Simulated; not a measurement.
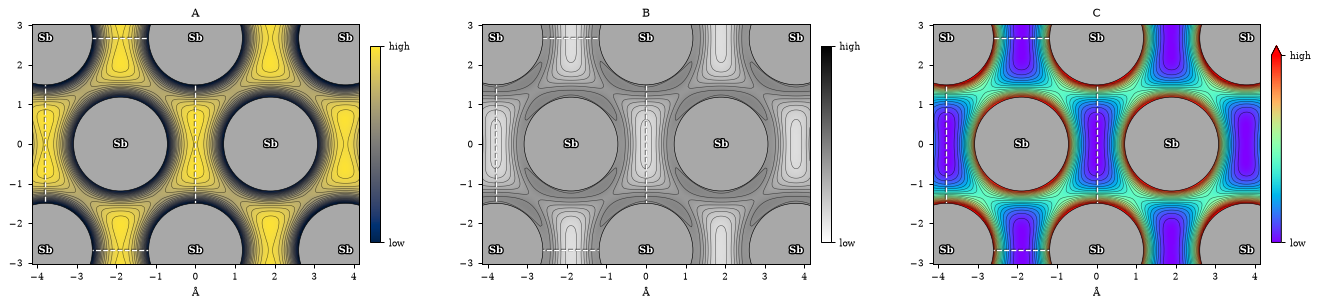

Sb: 3 fields on the (11̄0) plane of the conventional cell, with unlabelled colour scales. Grey discs cover the atomic cores.

Space group Im-3m; a cell that goes back to a database of computed crystals (as listed there, or changed since), not necessarily the ambient phase; computed without spin polarisation.

These are results of DFT PBE, scalar-relativistic, plane waves, PAW, not measurements.

```yaml
crystal:
  lattice:
    - [3.79073, 0.00000, 0.00000]
    - [0.00000, 3.79073, 0.00000]
    - [0.00000, 0.00000, 3.79073]
  atoms:
    - { symbol: Sb, position: [0.00000, 0.00000, 0.00000] }
    - { symbol: Sb, position: [0.50000, 0.50000, 0.50000] }
```

**Which field does each panel show? The fields are: electron localisation function, electrostatic potential energy of an electron and valence pseudo-density.**

Panel A: electrostatic potential energy of an electron (low next to the atoms, rising into the space between them). Panel B: electron localisation function. Panel C: valence pseudo-density. From the grid: Sb–Sb (3.28 Å): ρ at the midpoint is about 0.19 e/Å³; the ELF is about 0.40 at the midpoint.

Cost: the PBE cell relaxation behind this took 6 s of wall time on one thread of Intel Xeon Platinum 8488C (Sapphire Rapids), with a peak memory of 0.42 GiB. Command: `dft run input.yaml --threads 1 --pin off --max-ram 2560MiB --backend cpu --events-out ev --progress --plain --runs-dir out`. The host was shared, and the program was a development build.
